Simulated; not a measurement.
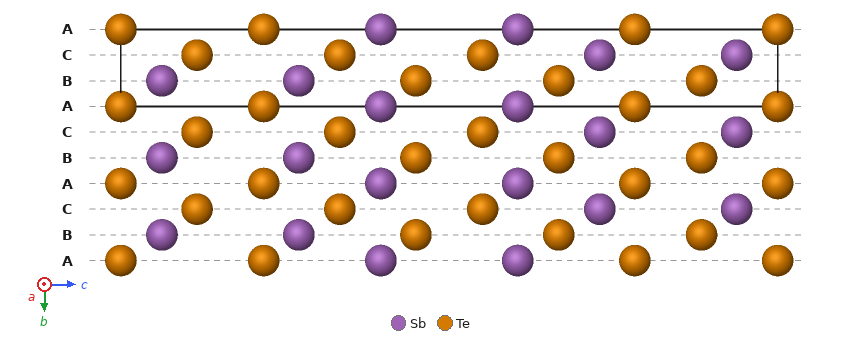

The picture looks along a close-packed row of the hexagonal mesh; c points to the right. The dashed lines mark the three columns A (0, 0), B (1/3, 2/3) and C (2/3, 1/3). The sequence starts with the first layer at or above the cell's origin.

The compound is Sb₂Te₃, taken as the input geometry of an electronic-structure calculation (not necessarily at equilibrium).

### List the layers of one repeat.

Te(A) – Sb(B) – Te(C) – Te(A) – Sb(B) – Te(C) – Sb(A) – Te(B) – Te(C) – Sb(A) – Te(B) – Sb(C) – Te(A) – Te(B) – Sb(C) (15 layers in 31.78 Å).

### How are the Te layers alone stacked?

Te layers alone: ACACBCBAB, a mixed type, (chh) in Jagodzinski's notation.

### Which positions between or in the Te layers do the other atoms fill?

Sb: six octahedral sites in each hexagonal cell. Three of the nine gaps between Te layers are empty, 3.23 Å wide.

Timing: the run behind this (5 atoms in its input) took 3 min on 2 threads of Arm Neoverse V1, with a peak memory of 1.2 GiB. The host was shared, and the program was a development build.
